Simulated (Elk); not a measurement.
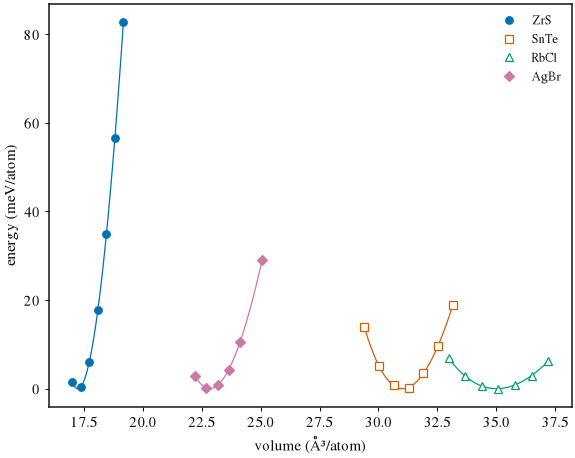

Caption: Energy against volume, with one curve for each compound, for AgBr, RbCl, SnTe and ZrS (all in space group Fm-3m (No. 225)).

Settings that differ: ZrS: k mesh 9×9×9; SnTe: k mesh 7×7×7; RbCl: k mesh 7×7×7; AgBr: k mesh 8×8×8.

The fitted equilibrium volumes, smallest first, are ZrS 17.238, AgBr 22.837, SnTe 31.031, RbCl 35.017 Å³/atom. The fitted bulk moduli, smallest first, are RbCl 16.5, SnTe 47.0, AgBr 52.4, ZrS 148.5 GPa.

Method: all-electron LAPW DFT, no spin polarisation; energies at scaled volumes of the given cell, shape and fractions fixed, counted from the fit's minimum, third-order Birch-Murnaghan fit (Elk 11.2.3 (patched build)). Level: PBEsol.

| setting | value |
| --- | --- |
| occupations | Fermi–Dirac |
| smearing width | 0.05 eV |
| potentials | APW+lo converged |

Input of one of the runs behind the figure:
```
tasks
  0

xctype
  22

rgkmax
  10.0

gmaxvr
  20.0

lmaxapw
  10

lmaxo
  8

nrmtscf
  1.5

nxlo
  2

lorbcnd
  .true.

nempty
  8

epspot
  1e-06

epsengy
  1e-05

maxscl
  120

stype
  3

swidth
  0.001837466

tforce
  .true.

sppath
  './'

avec
  0.00000000000 6.18696333202 6.18696333202
  6.18696333202 0.00000000000 6.18696333202
  6.18696333202 6.18696333202 0.00000000000

atoms
  2
  'Rb.in'
  1
  0.0000000000 0.0000000000 0.0000000000   0.000 0.000 0.000
  'Cl.in'
  1
  0.5000000000 0.5000000000 0.5000000000   0.000 0.000 0.000

ngridk
  7 7 7
```

Command:
```bash
OMP_NUM_THREADS=2 elk
```

Wall time of the runs with 2 atoms in the input: PBEsol single point (2 runs), 3.9 to 4.6 min each; PBEsol equation of state (2 runs), 3.6 to 5.1 min each. They ran on 2 threads of Arm Neoverse V2. The times give a sense of scale, and aren't a controlled comparison. The hosts were shared with other jobs, which can slow a run.
